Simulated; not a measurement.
# Single-point calculation of GaSb (charge −4)

- system: GaSb (F-43m, 2 atoms in the cell, total charge −4)
- method: DFT, PBEsol, plane waves, PAW, no spin polarisation

The structure was made by swapping elements on the sites of another compound; it need not be a known phase. Some settings of this run were made unusual or wrong on purpose. Figures and captions count atoms from 1; the log counts them from 0 in places.

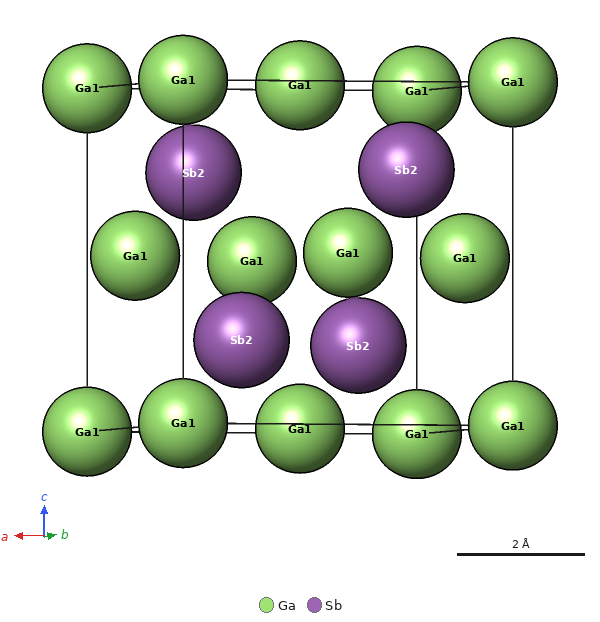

**Figure 1.** The structure as given in the input (spheres-only view of the cell 4 times as large as that of the calculation, set on its symmetry axes, seen at an oblique angle; atoms are numbered from 1 in the order of the input).

Input
```yaml
crystal:
  lattice:
    - [0.0, 2.7243466274, 2.7243466274]
    - [2.7243466274, 0.0, 2.7243466274]
    - [2.7243466274, 2.7243466274, 0.0]
  atoms:
    - { symbol: Ga, position: [0.0, 0.0, 0.0] }
    - { symbol: Sb, position: [0.75, 0.75, 0.75] }
basis:
  ecutwfc: 420
kpoints:
  mp_grid: { grid: [12, 12, 12] }
hamiltonian:
  xc: pbesol
scf:
  occupations: { method: gaussian, width: 0.01 }
  max_iter: 50
output:
  forces: true
  eigenvalues: true
  stress: true
total_charge: -4
```

Launched with:
```bash
dft run input.yaml --threads 1 --pin off --max-ram 1331MiB --backend cpu --events-out ev --progress --plain --runs-dir out
```

What the program printed
```
Engine: dft, x86_64-unknown-linux-gnu
Pseudopotentials: kind: paw
Pseudopotential: Ga, paw, valence charge 13, recommended cutoff 420 eV (normal), Ga.paw
Pseudopotential: Sb, paw, valence charge 15, recommended cutoff 420 eV (normal), Sb.paw
Functional definition: PBEsol
  exchange = pbesol_x
  correlation = pbesol_c
Crystal: 2 atoms, lattice volume = 40.441 Å³
Basis set: ecut = 420 eV, 749 PW (Γ), exchange–correlation on 54×54×54 points (8 copies of the dense FFT grid, shifted against one another)
Bands: 20, of which v1, the nominal top of the filled ones, is band 16 counted from 1 (15 counted from 0)
Symmetry: 24 space group operations
Space group: F-43m (ITA 216), of the structure as read, at distance tolerance 3.4e-5 Å
k-points: 72 of 1728 (time reversal used)
Non-local potential: Ga, projectors of the file, l = 0: 2, l = 1: 2, l = 2: 3, l = 3: 1
Non-local potential: Sb, projectors of the file, l = 0: 2, l = 1: 2, l = 2: 2, l = 3: 2
PAW form: soft (Blöchl's): semilocal exchange-correlation on the pseudo side does not see the compensation charge
PAW frozen core: Ga, regenerated for the run's functional, and the local potential with it (the file was generated under x = pbe(κ = 0.804, μ = 0.2195149727645171), c = pbe(β = 0.06672455060314922))
PAW frozen core: Sb, regenerated for the run's functional, and the local potential with it (the file was generated under x = pbe(κ = 0.804, μ = 0.2195149727645171), c = pbe(β = 0.06672455060314922))
PAW one-centre angular grid: Ga, 590 points (default); XC on 64 Gauss nodes
PAW one-centre angular grid: Sb, 590 points (default); XC on 64 Gauss nodes
Initial density: superposition of atomic densities (neutral atoms scaled as one to the charged cell's electrons: chi_scale 0, normalization atom), corrected by the library's trained network
Initial wavefunctions: pseudopotential atomic-orbital guess
Functional: x = pbesol(κ = 0.804, μ = 0.12345679012345678), c = pbesol(β = 0.046)
SCF iter   1: F=—  HF=-10183.687311 eV  |F-HF|=—  |Δ(HF+E_count)|=         —  Δρ=1.76e0  dr2=8.20e2  ethr=1.77e-3  ⟨swp⟩=6.5  Hψ=7687  notcnv=0
preconditioner: auto → LDOS  [insulator: Δε(μ)=0.012 eV  Ē_g=14.339 eV  σ=0.010 eV  W_gap=0.58  n_scr=14 (ndim 8)  ℏωp=33.0 eV  f_vac=0.015  D(μ)=2.32/eV (n_scr^D=14)  ε∞_Penn≈6.3  β→1.0]
SCF iter   2: F=—  HF=-10148.775712 eV  |F-HF|=—  |Δ(HF+E_count)|=    3.49e1  Δρ=6.51e-1  dr2=1.06e2  ethr=1.77e-3  ⟨swp⟩=6.7  Hψ=7734  notcnv=0  defer=24
preconditioner: auto → none  [insulator: Δε(μ)=0.029 eV  Ē_g=20.526 eV  σ=0.010 eV  W_gap=0.91  n_scr=14 (ndim 8)  ℏωp=27.4 eV  f_vac=0.237  D(μ)=0.66/eV (n_scr^D=0)  ε∞_Penn≈2.8  β→0.5]
SCF iter   3: F=—  HF=-10109.296513 eV  |F-HF|=—  |Δ(HF+E_count)|=    3.95e1  Δρ=3.64e-1  dr2=3.86e1  ethr=1.77e-3  ⟨swp⟩=7.6  Hψ=5729  notcnv=0  defer=8
SCF iter   4: F=—  HF=-10092.139010 eV  |F-HF|=—  |Δ(HF+E_count)|=    1.72e1  Δρ=2.05e-1  dr2=9.04e0  ethr=1.77e-3  ⟨swp⟩=5.3  Hψ=4956  notcnv=0  defer=10
SCF iter   5: F=—  HF=-10090.456302 eV  |F-HF|=—  |Δ(HF+E_count)|=    1.68e0  Δρ=1.09e-1  dr2=2.85e0  ethr=1.77e-3  ⟨swp⟩=3.6  Hψ=3273  notcnv=0  defer=9
SCF iter   6: F=—  HF=-10090.169813 eV  |F-HF|=—  |Δ(HF+E_count)|=   2.86e-1  Δρ=4.59e-2  dr2=4.93e-1  ethr=1.77e-3  ⟨swp⟩=3.4  Hψ=2799  notcnv=0  defer=10
SCF iter   7: F=—  HF=-10090.034125 eV  |F-HF|=—  |Δ(HF+E_count)|=   1.36e-1  Δρ=7.69e-3  dr2=1.70e-2  ethr=1.54e-3  ⟨swp⟩=2.7  Hψ=2758  notcnv=0  defer=10
SCF iter   8: F=—  HF=-10090.028746 eV  |F-HF|=—  |Δ(HF+E_count)|=   5.38e-3  Δρ=3.48e-3  dr2=3.08e-3  ethr=5.31e-5  ⟨swp⟩=3.6  Hψ=2710  notcnv=0  defer=16
SCF iter   9: F=—  HF=-10090.027840 eV  |F-HF|=—  |Δ(HF+E_count)|=   9.06e-4  Δρ=8.62e-4  dr2=1.93e-4  ethr=9.63e-6  ⟨swp⟩=3.2  Hψ=2705  notcnv=0  defer=14
SCF iter  10: F=—  HF=-10090.027780 eV  |F-HF|=—  |Δ(HF+E_count)|=   6.00e-5  Δρ=1.36e-5  dr2=9.80e-8  ethr=6.03e-7  ⟨swp⟩=2.2  Hψ=2505  notcnv=0  defer=11
SCF iter  11: F=—  HF=-10090.027777 eV  |F-HF|=—  |Δ(HF+E_count)|=   3.32e-6  Δρ=4.42e-6  dr2=3.53e-9  ethr=3.06e-10  ⟨swp⟩=5.4  Hψ=8390  notcnv=0
SCF iter  12: F=-10090.027777 eV  HF=-10090.027777 eV  |F-HF|=3.64e-12  |Δ(HF+E_count)|=   1.59e-9  Δρ=2.21e-7  dr2=9.16e-12  ethr=1.10e-11  ⟨swp⟩=1.9  Hψ=4277  notcnv=0
SCF 1 converged in 12 iterations: F = -10090.027777 eV  dr2 = 9.16e-12
  greatest PAW one-centre occupation: 1.000 electrons in one spin orbital (limit 2), on the Sb atom at site 1 (counted from 0), in its partial waves of l = 2
```

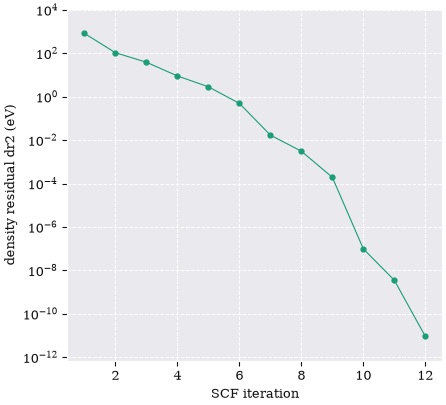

**Figure 2.** Convergence of the self-consistent field: density residual dr2 against the SCF iteration. The residual falls at every step.

```
SCF converged after 12 iterations
Free energy (F): -10090.027777 eV
Harris-Foulkes:  -10090.027777 eV  (|F-HF|=3.64e-12)
Internal energy: -10090.027646 eV  (E = F + TS)
E sigma→0 (E₀):  -10090.027711 eV
Entropy (-TS):   -0.000131 eV (-0.065 meV/atom)
Fermi energy:    16.074469 eV
--- Per-component energies (eV) ---
  E_band       = -100.836836
  E_kinetic    = 397.923249
  E_local      = -3391.315524  (includes V_loc(G=0)·N_el)
  E_nonlocal   = 802.817297
  E_hartree    = 1603.659849
  E_xc         = -256.700707
  E_vxc        = -220.092434  (∫ρ·V_xc dr)
  E_paw        = -6447.339281  (= ΣΔE_a)
  E_vpaw       = -897.488857  (= ΣTr[D̂ρ^β])
  E_aug_tail   = -0.000112  (compensation charges beyond the density's cutoff)
  E_ewald      = -2800.267252
  E_core_change = 1.194835  (= ΣΔE_core)
  E_smearing   = -0.000131  (= −TS)
  E_closure    = -0.000000  (closes the sum)
  E_deformation_potential = -74.009182  (in the stress; not in F)
  Σ components = -10090.027777   (vs F -10090.027777, Δ=0.00e0)
--- Forces (eV/Å), atoms counted from 1 ---
  atom   1  Ga     0.00000000    -0.00000000     0.00000000
  atom   2  Sb    -0.00000000     0.00000000     0.00000000
  max |Σ_I F_I| component: 8.33e-17 eV/Å
--- Stress (GPa, compression-positive) ---
       39.765513      -0.000000      -0.000000
        0.000000      39.765513       0.000000
       -0.000000       0.000000      39.765513
  P = ⅓ Tr σ = 39.7655 GPa (397.655 kbar)
--- Band table (eV; the first three rows and the last of 72) ---
  k-point 0: bands = ["-17.2053", "-17.2053", "-17.2053", "-17.1374", "-17.1374", "-3.1883", "-3.1883", "-3.1883", "-3.0380", "-3.0380", "-2.4970", "12.1058", "12.1058", "12.1058", "14.4831", "14.4831", "14.4831", "14.9063", "17.1316", "20.8778"]
  k-point 1: bands = ["-17.2052", "-17.2044", "-17.2044", "-17.1372", "-17.1372", "-3.2094", "-3.1850", "-3.1850", "-3.0389", "-3.0389", "-2.3760", "10.8545", "11.8528", "11.8528", "14.3530", "14.7912", "14.7912", "15.8506", "17.8046", "19.9827"]
  k-point 2: bands = ["-17.2048", "-17.2020", "-17.2020", "-17.1366", "-17.1366", "-3.2515", "-3.1764", "-3.1764", "-3.0408", "-3.0408", "-2.0349", "8.8834", "11.3561", "11.3561", "13.9593", "15.3561", "15.3561", "17.2370", "18.6765", "19.3438"]
  k-point 71: bands = ["-17.2010", "-17.1975", "-17.1781", "-17.1409", "-17.1272", "-3.3621", "-3.1238", "-3.1126", "-3.0543", "-3.0536", "1.9132", "3.6868", "6.4130", "6.6799", "15.8883", "16.2134", "16.7588", "17.0138", "24.2315", "24.5529"]
```

Outcome

```tsv
quantity	value
outcome	converged
space group (tolerance 0.01 Å)	F-43m (216)
electrons treated	32
free energy	−10090.0278 eV
Fermi energy	16.074 eV
gap on the k-point mesh	none (metallic)
pressure	39.77 GPa
largest force (length of the vector)	under 0.001 eV/Å
hardware	1 thread of an x86-64 CPU, shared host
wall time	27 s
peak memory	0.39 GiB
```

Diagnosis

A setting was made wrong on purpose: a charge that the system can't hold (`total_charge`). So large a charge makes the cell unphysical, and its energy depends on the uniform background. The program still converged; that alone doesn't make its numbers results for the intended system.
